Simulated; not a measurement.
Run report: Ru, geometry relaxation (part 1 of 2)

Ru (slab, 3 atoms in the cell), computed with DFT PBEsol, scalar-relativistic, plane waves, PAW, no spin polarisation.

The structure derives from an entry of the Crystallography Open Database. The input holds or restrains some coordinates. It belongs to a series of runs on one base structure; here: clean slab, lower half held. Figures and captions count atoms from 1; the log counts them from 0 in places.

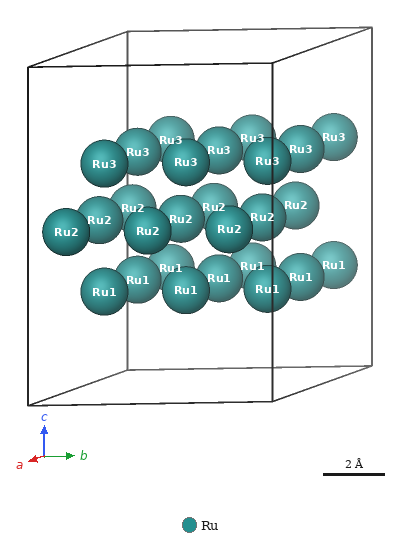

Figure 1. The starting structure (spheres-only view of the 3 × 3 repeat of the cell, with the vacuum cut short, seen slightly off an axis; atoms are numbered from 1 in the order of the input). An atom can appear more than once, as a periodic image.

Summary:

- outcome: converged under the restraints of the input
- electrons treated: 48
- free energy: −17447.2531 eV
- work function, top face: 5.09 eV
- work function, bottom face: 5.08 eV
- Fermi energy: 3.745 eV
- gap on the k-point mesh: none (metallic)
- final volume: 133.13 Å³
- work function (upper face): 5.09 eV
- largest force (length of the vector) at the end, held atoms and coordinates included: 0.001 eV/Å
- hardware: 1 thread of Arm Neoverse V1, 24 GiB of memory available, shared host
- wall time: 32 s
- peak memory: 0.35 GiB

Warnings of the run: the exchange-correlation potential is rough where the density is thin.

Input:
```yaml
crystal:
  lattice:
    - [2.6895239993, 0.0, 0.0]
    - [-1.3447619996, 2.3291961074, 0.0]
    - [0.0, 0.0, 21.2519209527]
  atoms:
    - { symbol: Ru, position: [0.3333333333, 0.6666666667, 0.3999638442] }
    - { symbol: Ru, position: [0.6666666667, 0.3333333333, 0.5] }
    - { symbol: Ru, position: [0.3333333333, 0.6666666667, 0.6000361558] }
basis:
  ecutwfc: 420
kpoints:
  mp_grid: { grid: [12, 12, 1] }
hamiltonian:
  xc: pbesol
scf:
  occupations: { method: gaussian, width: 0.1 }
output:
  forces: true
  eigenvalues: true
  write_density: true
  write_potential: true
  elf: true
  volumetric_format: npy
relax:
  adjacent_minimum: "off"
  f_tol: 0.03
  max_steps: 70
  constraints: [{ sites: [0] }]
efield:
  axis: 3
  dipole_correction: true
  ramp_width: 0.04
```

Launched with:
```bash
dft run input.yaml --threads 1 --pin off --max-ram 2560MiB --backend cpu --events-out ev --progress --plain --runs-dir out
```

Output:
```
Engine: dft, aarch64-unknown-linux-gnu
Pseudopotentials: kind: paw
Pseudopotential: Ru, paw, valence charge 16, recommended cutoff 420 eV (normal), Ru.paw
Functional definition: PBEsol
  exchange = pbesol_x
  correlation = pbesol_c
Crystal: 3 atoms, lattice volume = 133.131 Å³
Basis set: ecut = 420 eV, 2657 PW (Γ), exchange–correlation on 36×36×288 points (8 copies of the dense FFT grid, shifted against one another)
Bands: 29, of which v1, the nominal top of the filled ones, is band 24 counted from 1 (23 counted from 0)
Symmetry: 6 space group operations
k-points: 19 of 144 (time reversal used)
Non-local potential: Ru, projectors of the file, l = 0: 3, l = 1: 2, l = 2: 2, l = 3: 1
PAW form: soft (Blöchl's): semilocal exchange-correlation on the pseudo side does not see the compensation charge
PAW frozen core: Ru, regenerated for the run's functional, and the local potential with it (the file was generated under x = pbe(κ = 0.804, μ = 0.2195149727645171), c = pbe(β = 0.06672455060314922))
PAW one-centre angular grid: Ru, 590 points (default); XC on 64 Gauss nodes
Initial density: superposition of atomic densities (neutral atoms: chi_scale 0, normalization atom), corrected by the library's trained network
Initial wavefunctions: pseudopotential atomic-orbital guess
Functional: x = pbesol(κ = 0.804, μ = 0.12345679012345678), c = pbesol(β = 0.046)
SCF iter   1: F=—  HF=-17447.195961 eV  |F-HF|=—  |Δ(HF+E_count)|=         —  Δρ=9.31e-3  dr2=1.50e-1  ethr=1.77e-3  p=0.000 e·Å  D=2.00e-13 V/Å  ΔV_dip=-0.00 eV  dr2_dipole=4.24e-6  V_vac-E_F(+/−)=4.73/4.73 eV  ⟨swp⟩=7.2  Hψ=2570  notcnv=0
efield: sawtooth ramp at fractional position 0.9800 (placed from the atoms, in the widest stretch of the axis that holds none; the zero of the levels goes with the place), width 0.0400; the density the first Hamiltonian is built on has a dipole p = 0.000 e·Å; the dipole correction subtracts the counter field D = 2.00e-13 V/Å, which shifts the + side's vacuum level by -0.00 eV against the − side's; the planar-averaged density in the ramp window peaks in size at 5.1e-6 e/Å³
preconditioner: auto → LDOS  [insulator: Δε(μ)=0.139 eV  Ē_g=4.584 eV  σ=0.100 eV  W_gap=0.67  n_scr=14 (ndim 8)  ℏωp=15.8 eV  f_vac=0.618  D(μ)=1.48/eV (n_scr^D=8)  ε∞_Penn≈12.8  β→1.0]
SCF iter   2: F=—  HF=-17447.200472 eV  |F-HF|=—  |Δ(HF+E_count)|=   4.51e-3  Δρ=9.13e-3  dr2=1.79e-1  ethr=3.13e-4  p=0.000 e·Å  D=3.43e-5 V/Å  ΔV_dip=-0.00 eV  dr2_dipole=4.12e-5  V_vac-E_F(+/−)=4.98/4.98 eV  ⟨swp⟩=2.3  Hψ=1199  notcnv=0  defer=8
SCF iter   3: F=—  HF=-17447.176110 eV  |F-HF|=—  |Δ(HF+E_count)|=   2.44e-2  Δρ=1.89e-3  dr2=8.04e-3  ethr=3.13e-4  p=0.000 e·Å  D=2.15e-5 V/Å  ΔV_dip=-0.00 eV  dr2_dipole=4.68e-6  V_vac-E_F(+/−)=5.00/5.00 eV  ⟨swp⟩=2.0  Hψ=856  notcnv=0  defer=8
SCF iter   4: F=—  HF=-17447.175200 eV  |F-HF|=—  |Δ(HF+E_count)|=   9.10e-4  Δρ=4.64e-4  dr2=1.01e-3  ethr=1.68e-5  p=0.000 e·Å  D=3.24e-7 V/Å  ΔV_dip=-0.00 eV  dr2_dipole=6.80e-6  V_vac-E_F(+/−)=5.04/5.04 eV  ⟨swp⟩=3.3  Hψ=1052  notcnv=0  defer=8
SCF iter   5: F=—  HF=-17447.175137 eV  |F-HF|=—  |Δ(HF+E_count)|=   6.33e-5  Δρ=1.60e-4  dr2=1.35e-4  ethr=2.10e-6  p=0.000 e·Å  D=8.95e-6 V/Å  ΔV_dip=-0.00 eV  dr2_dipole=1.87e-5  V_vac-E_F(+/−)=5.09/5.09 eV  ⟨swp⟩=2.1  Hψ=693  notcnv=0  defer=8
SCF iter   6: F=—  HF=-17447.175150 eV  |F-HF|=—  |Δ(HF+E_count)|=   1.36e-5  Δρ=2.15e-4  dr2=4.90e-4  ethr=2.82e-7  p=-0.000 e·Å  D=-1.69e-5 V/Å  ΔV_dip=0.00 eV  dr2_dipole=1.24e-4  V_vac-E_F(+/−)=5.11/5.11 eV  ⟨swp⟩=2.1  Hψ=747  notcnv=0  defer=8  recentre
SCF iter   7: F=-17447.175130 eV  HF=-17447.175142 eV  |F-HF|=1.12e-5  |Δ(HF+E_count)|=   8.75e-6  Δρ=4.22e-5  dr2=1.20e-5  ethr=4.69e-8  p=0.000 e·Å  D=5.02e-6 V/Å  ΔV_dip=-0.00 eV  dr2_dipole=2.34e-6  V_vac-E_F(+/−)=5.11/5.12 eV  ⟨swp⟩=16.1  Hψ=5759  notcnv=0
SCF 1 converged in 7 iterations: F = -17447.175130 eV  dr2 = 1.20e-5
  greatest PAW one-centre occupation: 0.999 electrons in one spin orbital (limit 2), on the Ru atom at site 0 (counted from 0), in its partial waves of l = 0
relax step   1: F+E_penalty+E_count = -17447.17513035 eV  Δ(F+E_penalty+E_count) = +0.000e0 eV  max|allowed force component| = 1.001e0 eV/Å  Δτ_max = 0.0000 Å  (7 SCF iters, dr2 threshold 2.25e-5 eV, accepted)
Initial density: handed on by an earlier stage of this run
Initial wavefunctions: those handed on with the density
SCF iter   1: F=—  HF=-17447.325472 eV  |F-HF|=—  |Δ(HF+E_count)|=         —  Δρ=1.77e-2  dr2=1.95e0  ethr=3.10e-3  p=0.000 e·Å  D=4.42e-6 V/Å  ΔV_dip=-0.00 eV  dr2_dipole=4.60e-1  V_vac-E_F(+/−)=5.04/5.04 eV  ⟨swp⟩=5.4  Hψ=1641  notcnv=0  defer=1
efield: sawtooth ramp at fractional position 0.9800 (handed on by an earlier solve), width 0.0400; the density the first Hamiltonian is built on has a dipole p = 0.000 e·Å; the dipole correction subtracts the counter field D = 4.42e-6 V/Å, which shifts the + side's vacuum level by -0.00 eV against the − side's; the planar-averaged density in the ramp window peaks in size at 1.9e-6 e/Å³
preconditioner: auto → LDOS  [metal: Δε(μ)=0.031 eV  Ē_g=4.809 eV  σ=0.100 eV  W_gap=0.17  n_scr=14 (ndim 8)  ℏωp=15.8 eV  f_vac=0.627  D(μ)=2.01/eV (n_scr^D=10)  β→1.0]
SCF iter   2: F=—  HF=-17447.362895 eV  |F-HF|=—  |Δ(HF+E_count)|=   3.74e-2  Δρ=2.40e-2  dr2=3.55e0  ethr=3.10e-3  p=-0.002 e·Å  D=-3.02e-3 V/Å  ΔV_dip=0.06 eV  dr2_dipole=7.45e-1  V_vac-E_F(+/−)=5.20/5.13 eV  ⟨swp⟩=2.5  Hψ=968  notcnv=0  defer=9
SCF iter   3: F=—  HF=-17447.244155 eV  |F-HF|=—  |Δ(HF+E_count)|=   1.19e-1  Δρ=2.10e-3  dr2=8.15e-3  ethr=3.10e-3  p=0.001 e·Å  D=1.29e-3 V/Å  ΔV_dip=-0.03 eV  dr2_dipole=1.70e-3  V_vac-E_F(+/−)=5.07/5.10 eV  ⟨swp⟩=2.2  Hψ=718  notcnv=0  defer=9
SCF iter   4: F=—  HF=-17447.243753 eV  |F-HF|=—  |Δ(HF+E_count)|=   4.02e-4  Δρ=1.08e-3  dr2=7.64e-3  ethr=1.70e-5  p=0.000 e·Å  D=5.46e-4 V/Å  ΔV_dip=-0.01 eV  dr2_dipole=9.78e-4  V_vac-E_F(+/−)=5.08/5.09 eV  ⟨swp⟩=3.3  Hψ=1217  notcnv=0  defer=9
SCF iter   5: F=—  HF=-17447.243466 eV  |F-HF|=—  |Δ(HF+E_count)|=   2.87e-4  Δρ=4.33e-4  dr2=4.05e-4  ethr=1.59e-5  p=0.001 e·Å  D=9.51e-4 V/Å  ΔV_dip=-0.02 eV  dr2_dipole=1.48e-6  V_vac-E_F(+/−)=5.07/5.09 eV  ⟨swp⟩=2.1  Hψ=751  notcnv=0  defer=9
SCF iter   6: F=—  HF=-17447.243431 eV  |F-HF|=—  |Δ(HF+E_count)|=   3.50e-5  Δρ=1.54e-4  dr2=3.64e-5  ethr=1.30e-7  p=0.001 e·Å  D=8.70e-4 V/Å  ΔV_dip=-0.02 eV  dr2_dipole=1.40e-7  V_vac-E_F(+/−)=5.07/5.09 eV  ⟨swp⟩=17.8  Hψ=6642  notcnv=0
SCF iter   7: F=-17447.243431 eV  HF=-17447.243445 eV  |F-HF|=1.38e-5  |Δ(HF+E_count)|=   1.40e-5  Δρ=5.36e-5  dr2=1.42e-5  ethr=7.58e-8  p=0.001 e·Å  D=9.01e-4 V/Å  ΔV_dip=-0.02 eV  dr2_dipole=2.36e-6  V_vac-E_F(+/−)=5.07/5.09 eV  ⟨swp⟩=16.5  Hψ=5765  notcnv=0
SCF 2 converged in 7 iterations: F = -17447.243431 eV  dr2 = 1.42e-5
  greatest PAW one-centre occupation: 0.999 electrons in one spin orbital (limit 2), on the Ru atom at site 2 (counted from 0), in its partial waves of l = 0
relax step   2: F+E_penalty+E_count = -17447.24343136 eV  Δ(F+E_penalty+E_count) = -6.830e-2 eV  max|allowed force component| = 4.900e-1 eV/Å  Δτ_max = 0.1959 Å  (7 SCF iters, dr2 threshold 6.26e-5 eV, accepted)
SCF iter   1: F=—  HF=-17447.256358 eV  |F-HF|=—  |Δ(HF+E_count)|=         —  Δρ=3.66e-3  dr2=7.44e-2  ethr=1.92e-3  p=0.001 e·Å  D=9.00e-4 V/Å  ΔV_dip=-0.02 eV  dr2_dipole=1.60e-2  V_vac-E_F(+/−)=5.08/5.10 eV  ⟨swp⟩=2.4  Hψ=990  notcnv=0  defer=10
efield: sawtooth ramp at fractional position 0.9800 (handed on by an earlier solve), width 0.0400; the density the first Hamiltonian is built on has a dipole p = 0.001 e·Å; the dipole correction subtracts the counter field D = 9.00e-4 V/Å, which shifts the + side's vacuum level by -0.02 eV against the − side's; the planar-averaged density in the ramp window peaks in size at 1.5e-6 e/Å³
preconditioner: auto → LDOS  [metal: Δε(μ)=0.027 eV  Ē_g=4.740 eV  σ=0.100 eV  W_gap=0.15  n_scr=14 (ndim 8)  ℏωp=15.8 eV  f_vac=0.625  D(μ)=2.16/eV (n_scr^D=10)  β→1.0]
SCF iter   2: F=—  HF=-17447.256292 eV  |F-HF|=—  |Δ(HF+E_count)|=   6.61e-5  Δρ=4.23e-3  dr2=9.75e-2  ethr=1.55e-4  p=0.001 e·Å  D=1.65e-3 V/Å  ΔV_dip=-0.04 eV  dr2_dipole=1.86e-2  V_vac-E_F(+/−)=5.06/5.09 eV  ⟨swp⟩=2.2  Hψ=905  notcnv=0  defer=9
SCF iter   3: F=—  HF=-17447.253519 eV  |F-HF|=—  |Δ(HF+E_count)|=   2.77e-3  Δρ=1.57e-3  dr2=1.55e-2  ethr=1.55e-4  p=0.000 e·Å  D=3.30e-4 V/Å  ΔV_dip=-0.01 eV  dr2_dipole=3.39e-3  V_vac-E_F(+/−)=5.08/5.09 eV  ⟨swp⟩=1.9  Hψ=634  notcnv=0  defer=9
SCF iter   4: F=—  HF=-17447.253081 eV  |F-HF|=—  |Δ(HF+E_count)|=   4.38e-4  Δρ=4.07e-4  dr2=5.13e-4  ethr=3.24e-5  p=0.000 e·Å  D=5.57e-4 V/Å  ΔV_dip=-0.01 eV  dr2_dipole=7.04e-5  V_vac-E_F(+/−)=5.08/5.09 eV  ⟨swp⟩=1.7  Hψ=631  notcnv=0  defer=9
SCF iter   5: F=—  HF=-17447.252972 eV  |F-HF|=—  |Δ(HF+E_count)|=   1.09e-4  Δρ=1.02e-4  dr2=6.97e-5  ethr=1.07e-6  p=0.000 e·Å  D=4.75e-4 V/Å  ΔV_dip=-0.01 eV  dr2_dipole=1.83e-5  V_vac-E_F(+/−)=5.08/5.09 eV  ⟨swp⟩=2.0  Hψ=759  notcnv=0  defer=9
SCF iter   6: F=-17447.252975 eV  HF=-17447.252976 eV  |F-HF|=7.51e-7  |Δ(HF+E_count)|=   3.74e-6  Δρ=2.08e-5  dr2=1.60e-6  ethr=3.13e-8  p=0.000 e·Å  D=4.15e-4 V/Å  ΔV_dip=-0.01 eV  dr2_dipole=5.50e-7  V_vac-E_F(+/−)=5.08/5.09 eV  ⟨swp⟩=18.9  Hψ=6000  notcnv=0
SCF 3 converged in 6 iterations: F = -17447.252975 eV  dr2 = 1.60e-6
relax step   3: F+E_penalty+E_count = -17447.25297505 eV  Δ(F+E_penalty+E_count) = -9.544e-3 eV  max|allowed force component| = 6.167e-2 eV/Å  Δτ_max = 0.0444 Å  (6 SCF iters, dr2 threshold 1.50e-5 eV, accepted)
SCF iter   1: F=—  HF=-17447.253118 eV  |F-HF|=—  |Δ(HF+E_count)|=         —  Δρ=1.66e-4  dr2=1.77e-4  ethr=5.03e-6  p=0.000 e·Å  D=4.15e-4 V/Å  ΔV_dip=-0.01 eV  dr2_dipole=5.88e-5  V_vac-E_F(+/−)=5.08/5.09 eV  ⟨swp⟩=1.9  Hψ=918  notcnv=0
efield: sawtooth ramp at fractional position 0.9800 (handed on by an earlier solve), width 0.0400; the density the first Hamiltonian is built on has a dipole p = 0.000 e·Å; the dipole correction subtracts the counter field D = 4.15e-4 V/Å, which shifts the + side's vacuum level by -0.01 eV against the − side's; the planar-averaged density in the ramp window peaks in size at 1.7e-6 e/Å³
preconditioner: auto → LDOS  [metal: Δε(μ)=0.034 eV  Ē_g=4.736 eV  σ=0.100 eV  W_gap=0.19  n_scr=14 (ndim 8)  ℏωp=15.8 eV  f_vac=0.625  D(μ)=2.07/eV (n_scr^D=10)  β→1.0]
SCF iter   2: F=—  HF=-17447.253104 eV  |F-HF|=—  |Δ(HF+E_count)|=   1.40e-5  Δρ=1.13e-4  dr2=5.67e-5  ethr=3.68e-7  p=0.000 e·Å  D=1.65e-4 V/Å  ΔV_dip=-0.00 eV  dr2_dipole=9.14e-6  V_vac-E_F(+/−)=5.08/5.09 eV  ⟨swp⟩=2.1  Hψ=877  notcnv=0
SCF iter   3: F=—  HF=-17447.253077 eV  |F-HF|=—  |Δ(HF+E_count)|=   2.65e-5  Δρ=5.85e-5  dr2=1.12e-5  ethr=1.18e-7  p=0.000 e·Å  D=1.55e-4 V/Å  ΔV_dip=-0.00 eV  dr2_dipole=1.88e-6  V_vac-E_F(+/−)=5.08/5.09 eV  ⟨swp⟩=2.0  Hψ=772  notcnv=0
SCF iter   4: F=—  HF=-17447.253076 eV  |F-HF|=—  |Δ(HF+E_count)|=   8.91e-7  Δρ=1.20e-5  dr2=2.37e-6  ethr=2.33e-8  p=0.000 e·Å  D=1.06e-4 V/Å  ΔV_dip=-0.00 eV  dr2_dipole=8.46e-7  V_vac-E_F(+/−)=5.08/5.09 eV  ⟨swp⟩=2.1  Hψ=778  notcnv=0
SCF iter   5: F=—  HF=-17447.253076 eV  |F-HF|=—  |Δ(HF+E_count)|=   2.42e-8  Δρ=5.90e-6  dr2=2.01e-7  ethr=4.94e-9  p=0.000 e·Å  D=7.52e-5 V/Å  ΔV_dip=-0.00 eV  dr2_dipole=8.47e-10  V_vac-E_F(+/−)=5.08/5.08 eV  ⟨swp⟩=1.7  Hψ=696  notcnv=0
SCF iter   6: F=-17447.253076 eV  HF=-17447.253076 eV  |F-HF|=7.42e-8  |Δ(HF+E_count)|=   1.12e-8  Δρ=3.32e-6  dr2=6.47e-8  ethr=2.08e-10  p=0.000 e·Å  D=4.15e-5 V/Å  ΔV_dip=-0.00 eV  dr2_dipole=3.03e-8  V_vac-E_F(+/−)=5.08/5.08 eV  ⟨swp⟩=14.5  Hψ=4754  notcnv=0
SCF 4 converged in 6 iterations: F = -17447.253076 eV  dr2 = 6.47e-8
relax step   4: F+E_penalty+E_count = -17447.25307625 eV  Δ(F+E_penalty+E_count) = -1.012e-4 eV  max|allowed force component| = 6.615e-4 eV/Å  Δτ_max = 0.0020 Å  (6 SCF iters, accepted)
```

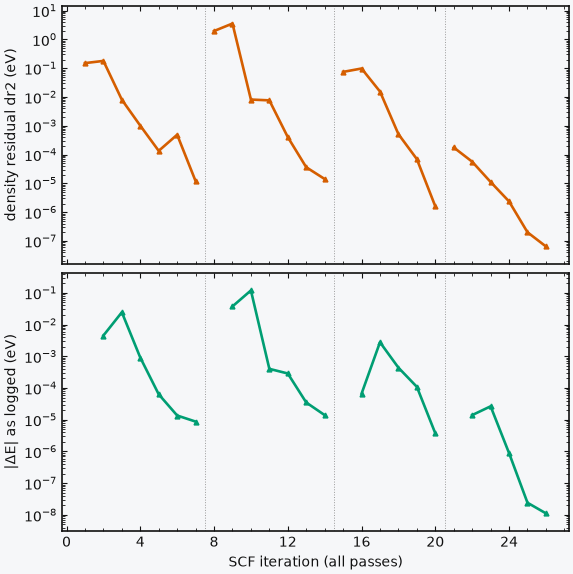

Figure 2. Convergence of the self-consistent field: density residual dr2 and size of the energy change against the SCF iteration. The dotted lines part the SCF passes of the relaxation: geometry steps, rejected trials and re-solves on a re-selected basis. The passes take 7, 7, 6 and 6 iterations.
